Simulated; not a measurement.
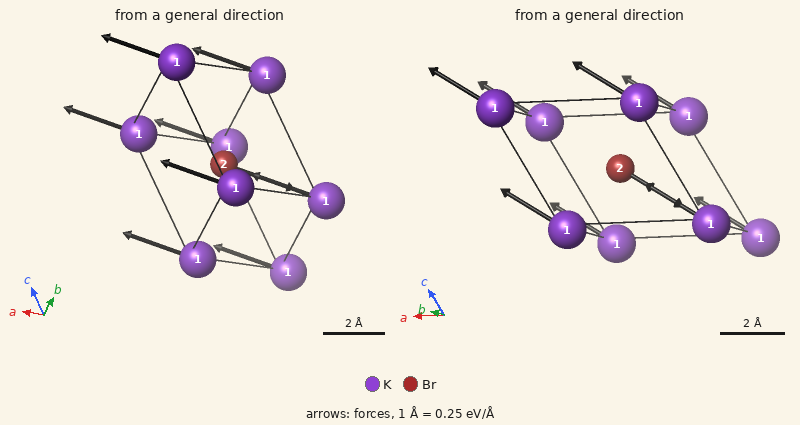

The figure gives a spheres-only picture of the atoms, viewed from two general directions. The outline marks the simulation cell. The arrows are the computed forces on the atoms.

System: KBr. Theory: DFT r2SCAN, scalar-relativistic, plane waves, PAW. Numerical settings: cutoff 500 eV, k-points on a 6×6×6 grid, Gaussian smearing of 0.05 eV, no spin polarisation.

Question: Are the forces small enough to call this converged?

Answer: No. The atoms still feel forces of up to about 0.52 eV/Å, far above a usual threshold of 0.01 to 0.03 eV/Å.

Question: Which atom is furthest from force balance?

Answer: K1 and Br2, about 0.52 eV/Å.

The structure was taken from a structure as deposited in the Crystallography Open Database. The cell was then strained or its atoms displaced on purpose. It was the input of a calculation with the program.

Run time: the r2SCAN single point behind this (2 atoms in its input) needed 9.9 s of wall time on one thread of Arm Neoverse V1, with a peak memory of 0.5 GiB. The host was shared with other jobs. The program was a development build.
